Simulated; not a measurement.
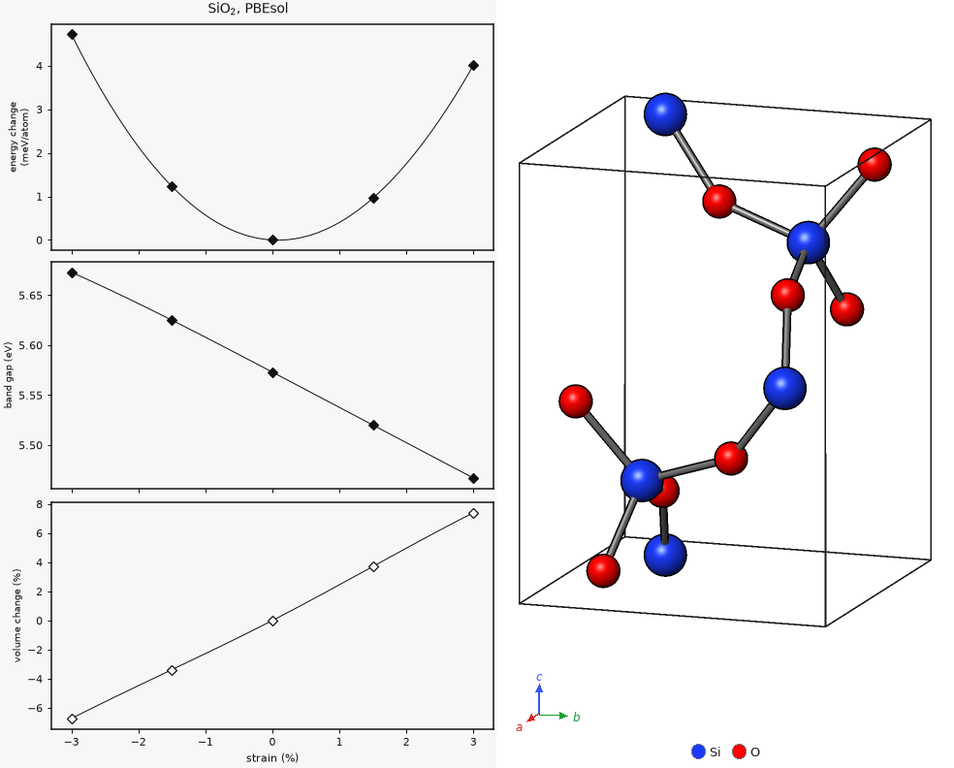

Energy change, band gap and volume change against strain for SiO₂, space group P4_32_12 (No. 96). The cell is drawn beside the plot.

The energy rises on both sides of the starting structure, which is therefore the lowest of these points. The energy change is 4.72 meV/atom at strain −3.0 % and 4.01 meV/atom at 3.0 %; the lowest computed point is at strain 0.0 % (0.00 meV/atom), and no other minimum shows. The band gap stays open and runs from 5.673 eV at strain −3.0 % to 5.467 eV at 3.0 %. The volume change rises from −6.73 % at strain −3.0 % to 7.40 % at 3.0 %.

How it was computed, with an electronic-structure code: energy, stress and cell of a relaxed crystal along a series of strains, atoms and what the cell freedom names relaxed within the symmetry; plane waves with PAW datasets, Γ-centred k mesh; energies extrapolated to zero smearing. Level: PBEsol, no spin polarisation.

```json
{"setting": "wave cutoff", "value": "420 eV"}
{"setting": "k mesh", "value": "6×6×4"}
{"setting": "occupations", "value": "Gaussian"}
{"setting": "smearing width", "value": "0.02 eV"}
{"setting": "strain kind", "value": "biaxial in the ab plane"}
{"setting": "cell freedom", "value": "length and tilt of c free"}
```

Structure:
```xyz
12
Lattice="5.0278 0.0000 0.0000 0.0000 5.0278 0.0000 0.0000 0.0000 7.0057" Properties=species:S:1:pos:R:3 pbc="T T T"
Si    1.0154    1.0154    0.0000
Si    1.4985    3.5293    5.2543
Si    3.5293    1.4985    1.7514
Si    4.0124    4.0124    3.5029
O     3.0260    3.7180    4.7524
O     2.0018    1.3097    1.2496
O     3.7180    3.0260    2.2533
O     1.2042    4.5156    6.5039
O     1.3097    2.0018    5.7562
O     0.5121    3.8236    4.0047
O     4.5156    1.2042    0.5019
O     3.8236    0.5121    3.0010
```

Wall times with 12 atoms in the input: PBEsol single point, 11 s; PBEsol cell relaxation (4 runs), 2.2 to 2.7 min each. They ran on 2 threads of Arm Neoverse V1. Launch command: `dft run input.yaml --threads 2 --pin off --max-ram 5120MiB --backend cpu --events-out ev --progress --plain --runs-dir out`. Each time covers all that its run computed. The hosts were shared with other jobs. The program was a development build.
